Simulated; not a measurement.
```yaml
crystal:
  lattice:
    - [4.74093, 0.00000, 0.00000]
    - [0.00000, 4.74093, 0.00000]
    - [0.00000, 0.00000, 3.26749]
  atoms:
    - { symbol: Mn, position: [0.00000, 0.00000, 0.00000] }
    - { symbol: Mn, position: [0.50000, 0.50000, 0.50000] }
    - { symbol: F, position: [0.30460, 0.30460, 0.00000] }
    - { symbol: F, position: [0.19540, 0.80460, 0.50000] }
    - { symbol: F, position: [0.69540, 0.69540, 0.00000] }
    - { symbol: F, position: [0.80460, 0.19540, 0.50000] }
```

Space group P4₂/mnm; changed on purpose from its base cell (volume × 0.94, shape and atoms relaxed); computed pressure about 7 GPa in this cell; the SCF solution may not be the lowest one; the program warned that another magnetic order may lie lower; spin-polarised.

Theory: DFT PBEsol, scalar-relativistic, plane waves, PAW.

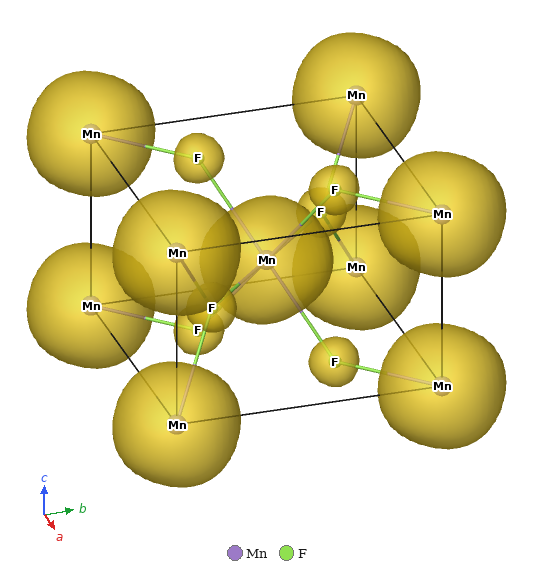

MnF₂. Isosurface of the magnetisation density (up minus down) at +0.1 e/Å³ (yellow), seen at an oblique angle. Sticks mark near contacts.

**Which atoms carry the moments, and with what signs?**

The largest spin moments sit on Mn: +4.1 μB (×2) in one cell of 6 atoms, with smaller moments on other sites: F (up to +0.11 μB): parallel main moments (a ferromagnetic arrangement) in this solution. The cell of the calculation (6 atoms) carries 10.0 μB of net spin moment.

Cost: a run of the PBEsol fixed-volume relaxation behind this (6 atoms in its input) took 40 s on 2 threads of Arm Neoverse V1, with a peak memory of 0.51 GiB. Command: `dft run input.yaml --threads 2 --pin off --max-ram 5120MiB --backend cpu --events-out ev --progress --plain --runs-dir out`. The host was shared, and the program was a development build.
